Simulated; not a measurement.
**Geometry relaxation of ZrS$_{2}$ (part 1 of 2)**

ZrS$_{2}$ (slab, 3 atoms in the cell), computed with DFT PBE+D3(BJ), scalar-relativistic, plane waves, PAW, no spin polarisation.

The structure derives from an entry of the Crystallography Open Database. It belongs to a series of runs on one base structure; here: one layer taken out of the bulk. Figures and captions count atoms from 1; the log counts them from 0 in places.

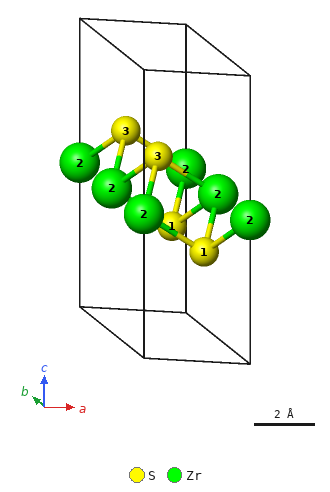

*The structure as given in the input (ball-and-stick view of the 1 × 2 repeat of the cell, with the vacuum cut short, seen slightly off an axis; atoms are numbered from 1 in the order of the input). An atom can appear more than once, as a periodic image.*

Near neighbours in the periodic cell (some may lie outside the picture): S has 3 Zr at 2.56 Å; Zr has 6 S at 2.56 Å.

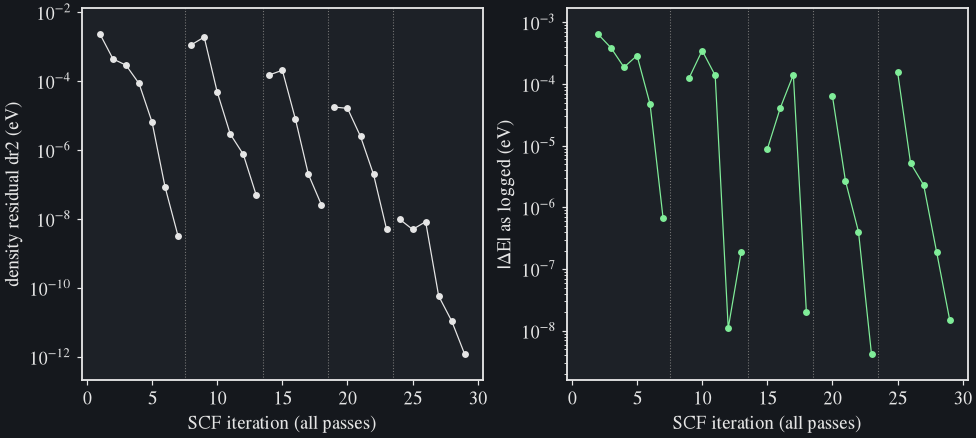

*Convergence of the self-consistent field: density residual dr2 and size of the energy change against the SCF iteration. The dotted lines part the SCF passes of the relaxation: geometry steps, rejected trials and re-solves on a re-selected basis.*

The 5 passes take 5 to 7 iterations each, 29 in all.

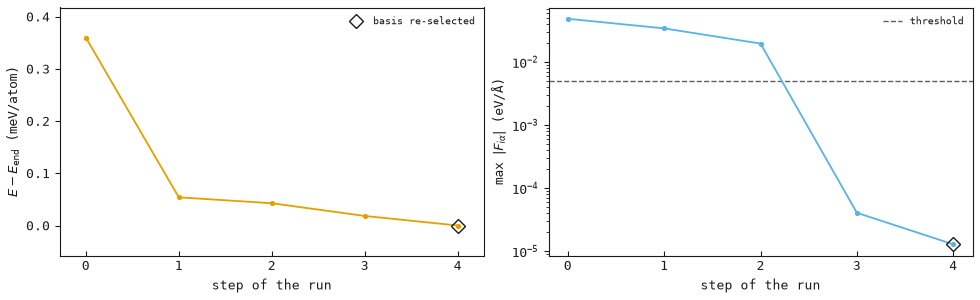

*Progress of the relaxation, step by step (the first geometry is step 0 here and step 1 in the log).*

The energy falls by 0.3 meV per atom in 3 geometry steps. Largest force component: 0.049 eV/Å at the start, under 0.0001 eV/Å at the end. The atoms keep their places relative to the cell (all moves are under 0.005 Å). Distances before and after: S1–Zr2 2.557 → 2.562 Å. A last SCF at the same geometry on a re-selected plane-wave basis shifts the energy by next to nothing (0.0 meV per atom). (Atoms are counted from 1 in the order of the input.)

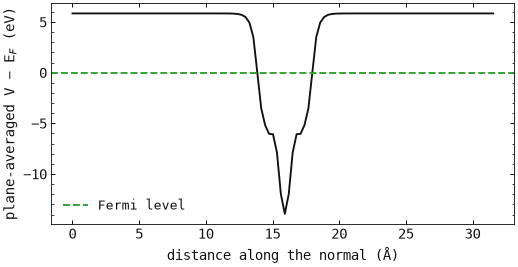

*Plane average of the electrostatic potential energy of an electron across the cell, from the Fermi level.*

The vacuum level lies 5.85 eV above the Fermi level.

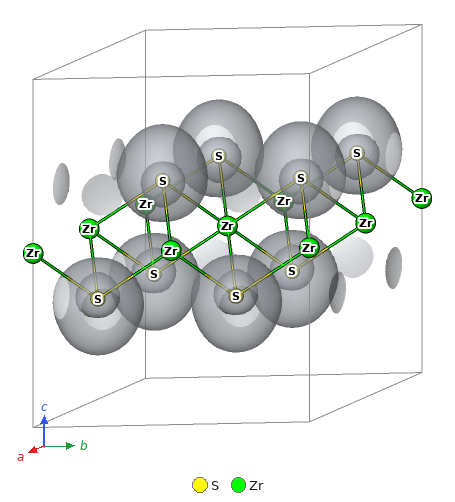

*Isosurface of the electron localisation function at 0.75 (grey), seen slightly off an axis. Core shells and regions of very low density are left out. Sticks mark near contacts.*

Along the contacts the grid gives the following. Zr–S (2.56 Å): the ELF is about 0.40 at the midpoint. The plotted fields are those of the smooth pseudo-waves, so they aren't physical inside the PAW spheres.

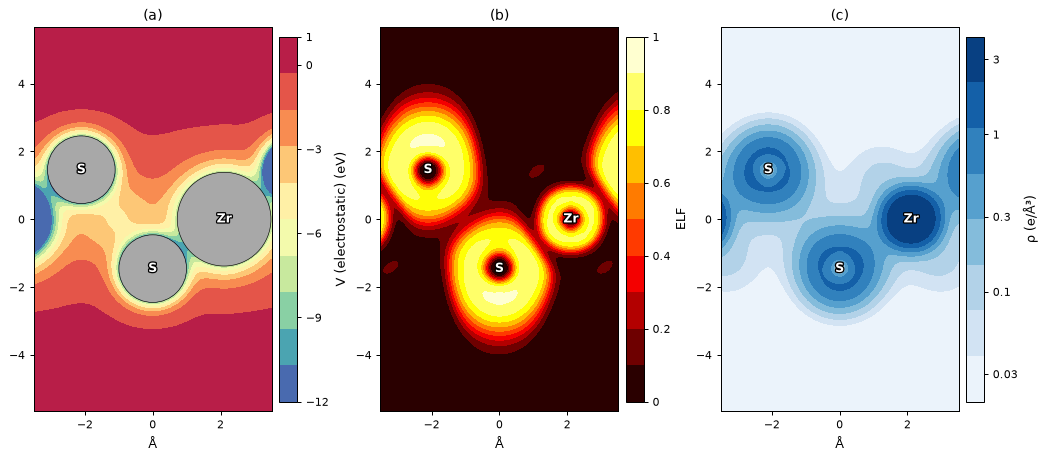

*(a) electrostatic potential energy of an electron; (b) ELF; (c) valence electron density on the (110) plane of the calculation cell, a cut from vacuum to vacuum. Grey discs, where drawn, cover atomic cores.*

The section cuts through S and Zr sites. Zr–S (2.56 Å): ρ is about 0.44 e/Å³ halfway; the ELF is about 0.40 at the midpoint. The density dies away to nearly zero in the vacuum. The strong features right at Zr lie inside the PAW spheres (semicore, d or f shells) and say nothing about bonding.

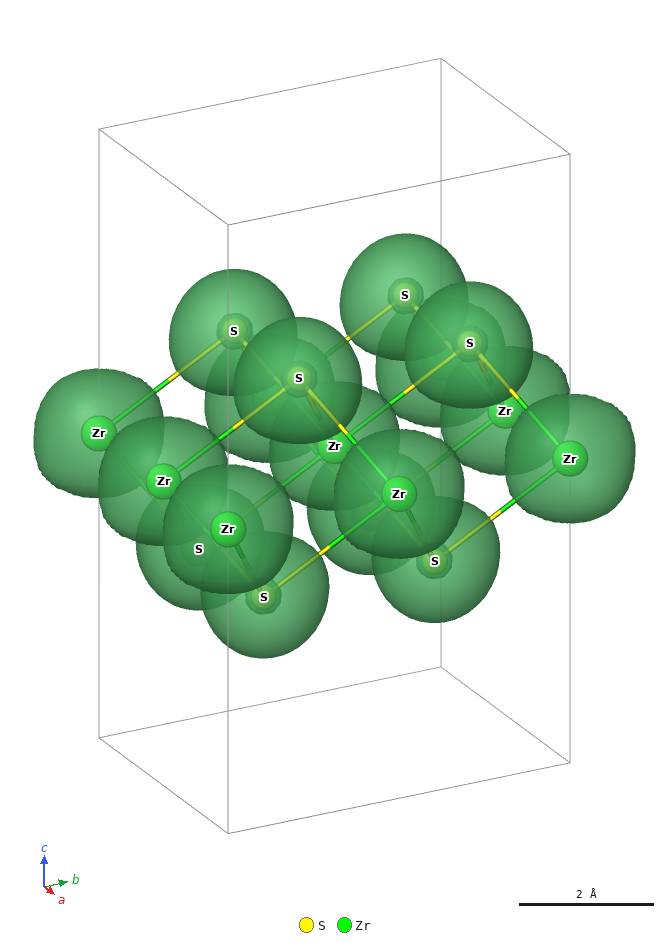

*Isosurface of the valence pseudo-density at 0.6 e/Å³ (green), seen slightly off an axis. Sticks mark near contacts.*

At this value the density breaks into separate islands; it holds about 60 % of the electrons treated as valence (semicore included). It is pinched off along the Zr–S (2.56 Å) contacts. On the grid the lowest density along these lines, outside the cores, is 0.43 e/Å³ (Zr–S, 2.56 Å).

The input that produced these results follows, with the program's output.

**The input**
```yaml
crystal:
  lattice:
    - [3.6350197034, 0.0, 0.0]
    - [-1.8175098517, 3.1480194064, 0.0]
    - [0.0, 0.0, 31.842817533]
  atoms:
    - { symbol: S, position: [0.6666666667, 0.3333333333, 0.4541276653] }
    - { symbol: Zr, position: [0.0, 0.0, 0.5] }
    - { symbol: S, position: [0.3333333333, 0.6666666667, 0.5458723347] }
  periodic: [true, true, false]
basis:
  ecutwfc: 420
kpoints:
  mp_grid: { grid: [12, 12, 1] }
hamiltonian:
  xc: pbe
  dispersion: d3bj
scf:
  occupations: { method: gaussian, width: 0.02 }
output:
  forces: true
  stress: true
  eigenvalues: true
  write_density: true
  write_potential: true
  elf: true
  volumetric_format: npy
relax:
  adjacent_minimum: "off"
  f_tol: 0.005
  max_steps: 80
  cell: { stress_2d_tol: 0.02 }
```

Run as:
```bash
dft run input.yaml --threads 2 --pin off --max-ram 5120MiB --backend cpu --events-out ev --progress --plain --runs-dir out
```

**Output**
```
Engine: dft, x86_64-unknown-linux-gnu
Pseudopotentials: kind: paw
Pseudopotential: S, paw, valence charge 6, recommended cutoff 420 eV (normal), S.paw
Pseudopotential: Zr, paw, valence charge 12, recommended cutoff 420 eV (normal), Zr.paw
Functional definition: PBE
  parameter kappa = 0.804
  parameter beta = 0.06672455060314922
  exchange = pbe_x(kappa = kappa, mu = beta*pi^2/3)
  correlation = pbe_c(beta = beta)
Crystal: 3 atoms, lattice volume = 364.381 Å³
Basis set: ecut = 420 eV, 7019 PW (Γ), exchange–correlation on 50×50×432 points (8 copies of the dense FFT grid, shifted against one another)
Bands: 16, of which v1, the nominal top of the filled ones, is band 12 counted from 1 (11 counted from 0)
Symmetry: 12 space group operations
Space group: P-3m1 (ITA 164), of the structure as read, at distance tolerance 7.1e-5 Å
k-points: 19 of 144
Non-local potential: S, projectors of the file, l = 0: 2, l = 1: 2, l = 2: 2
Non-local potential: Zr, projectors of the file, l = 0: 3, l = 1: 2, l = 2: 2, l = 3: 2
PAW form: soft (Blöchl's): semilocal exchange-correlation on the pseudo side does not see the compensation charge
PAW one-centre angular grid: S, 110 points (default); XC on 64 Gauss nodes
PAW one-centre angular grid: Zr, 590 points (default); XC on 64 Gauss nodes
Initial density: superposition of atomic densities (neutral atoms: chi_scale 0, normalization atom), corrected by the library's trained network
Initial wavefunctions: pseudopotential atomic-orbital guess
Functional: x = pbe(κ = 0.804, μ = 0.2195149727645171), c = pbe(β = 0.06672455060314922)
SCF iter   1: F=—  HF=-5993.373530 eV  |F-HF|=—  |Δ(HF+E_count)|=         —  Δρ=6.79e-4  dr2=2.31e-3  ethr=1.77e-3  ⟨swp⟩=13.4  Hψ=2862  notcnv=0
preconditioner: auto → none  [insulator: Δε(μ)=1.060 eV  Ē_g=7.794 eV  σ=0.020 eV  W_gap=1.00  n_scr=16 (ndim 8)  ℏωp=7.8 eV  f_vac=0.786  D(μ)=0.00/eV (n_scr^D=0)  ε∞_Penn≈2.0]
SCF iter   2: F=—  HF=-5993.372885 eV  |F-HF|=—  |Δ(HF+E_count)|=   6.46e-4  Δρ=3.07e-4  dr2=4.39e-4  ethr=9.63e-6  ⟨swp⟩=3.7  Hψ=987  notcnv=0
SCF iter   3: F=—  HF=-5993.373272 eV  |F-HF|=—  |Δ(HF+E_count)|=   3.87e-4  Δρ=1.87e-4  dr2=2.89e-4  ethr=1.83e-6  ⟨swp⟩=3.0  Hψ=581  notcnv=0
SCF iter   4: F=—  HF=-5993.373459 eV  |F-HF|=—  |Δ(HF+E_count)|=   1.87e-4  Δρ=1.06e-4  dr2=8.51e-5  ethr=1.20e-6  ⟨swp⟩=2.3  Hψ=472  notcnv=0
SCF iter   5: F=—  HF=-5993.373750 eV  |F-HF|=—  |Δ(HF+E_count)|=   2.90e-4  Δρ=3.37e-5  dr2=6.44e-6  ethr=3.55e-7  ⟨swp⟩=2.6  Hψ=494  notcnv=0
iter 6 did not close the SCF: its close was put off until two iterations running show no level that it waits for move by more than its bar (scf_convergence_deferred on its scf_iter line)
SCF iter   6: F=-5993.373798 eV  HF=-5993.373797 eV  |F-HF|=6.55e-7  |Δ(HF+E_count)|=   4.74e-5  Δρ=5.24e-6  dr2=8.37e-8  ethr=4.17e-10  ⟨swp⟩=18.3  Hψ=3874  notcnv=0
SCF iter   7: F=-5993.373798 eV  HF=-5993.373798 eV  |F-HF|=1.13e-8  |Δ(HF+E_count)|=   6.73e-7  Δρ=1.09e-6  dr2=3.16e-9  ethr=3.49e-10  ⟨swp⟩=10.9  Hψ=2718  notcnv=0
SCF 1 converged in 7 iterations: F = -5993.373798 eV  dr2 = 3.16e-9
  greatest PAW one-centre occupation: 0.995 electrons in one spin orbital (limit 2), on the Zr atom at site 1 (counted from 0), in its partial waves of l = 0
relax step   1: F+E_penalty+E_count = -5993.37379769 eV  Δ(F+E_penalty+E_count) = +0.000e0 eV  max|allowed force component| = 4.861e-2 eV/Å  Δτ_max = 0.0000 Å  P = +0.454 N/m  Ω = 364.381 Å³  fix = [c, alpha, beta]  reactions: c +0.000 N/m  (7 SCF iters, dr2 threshold 1.00e-7 eV, accepted)
Crystal: 3 atoms, lattice volume = 366.763 Å³
Basis set: ecut = 420 eV, 7067 PW (Γ), exchange–correlation on 50×50×432 points (8 copies of the dense FFT grid, shifted against one another)
Initial density: handed on by an earlier stage of this run
Initial wavefunctions: those handed on with the density
iter 1 solved again at ethr=5.24e-6 eV; its pass at ethr=3.10e-3 eV (dr2=1.26e-3 eV) is discarded
SCF iter   1: F=—  HF=-5993.374802 eV  |F-HF|=—  |Δ(HF+E_count)|=         —  Δρ=2.56e-4  dr2=1.12e-3  ethr=5.24e-6  ⟨swp⟩=2.9  Hψ=2856  notcnv=0
preconditioner: auto → none  [insulator: Δε(μ)=1.096 eV  Ē_g=7.769 eV  σ=0.020 eV  W_gap=1.00  n_scr=16 (ndim 8)  ℏωp=7.8 eV  f_vac=0.785  D(μ)=0.00/eV (n_scr^D=0)  ε∞_Penn≈2.0]
SCF iter   2: F=—  HF=-5993.374928 eV  |F-HF|=—  |Δ(HF+E_count)|=   1.26e-4  Δρ=3.56e-4  dr2=1.89e-3  ethr=4.68e-6  ⟨swp⟩=2.8  Hψ=558  notcnv=0
SCF iter   3: F=—  HF=-5993.374579 eV  |F-HF|=—  |Δ(HF+E_count)|=   3.49e-4  Δρ=7.10e-5  dr2=4.82e-5  ethr=4.68e-6  ⟨swp⟩=2.5  Hψ=489  notcnv=0
SCF iter   4: F=—  HF=-5993.374717 eV  |F-HF|=—  |Δ(HF+E_count)|=   1.38e-4  Δρ=2.14e-5  dr2=2.92e-6  ethr=2.01e-7  ⟨swp⟩=3.2  Hψ=628  notcnv=0
SCF iter   5: F=—  HF=-5993.374717 eV  |F-HF|=—  |Δ(HF+E_count)|=   1.10e-8  Δρ=9.42e-6  dr2=7.53e-7  ethr=1.22e-8  ⟨swp⟩=3.5  Hψ=636  notcnv=0
SCF iter   6: F=-5993.374716 eV  HF=-5993.374716 eV  |F-HF|=3.41e-8  |Δ(HF+E_count)|=   1.92e-7  Δρ=2.44e-6  dr2=4.86e-8  ethr=1.25e-9  ⟨swp⟩=17.3  Hψ=3281  notcnv=0
SCF 2 converged in 6 iterations: F = -5993.374716 eV  dr2 = 4.86e-8
relax step   2: F+E_penalty+E_count = -5993.37471631 eV  Δ(F+E_penalty+E_count) = -9.186e-4 eV  max|allowed force component| = 3.423e-2 eV/Å  Δτ_max = 0.0017 Å  P = -0.048 N/m  Ω = 366.763 Å³  energy of the carried Pulay correction = -4.663e-5 eV  fix = [c, alpha, beta]  reactions: c -0.000 N/m  (6 SCF iters, dr2 threshold 3.00e-7 eV, accepted)
```
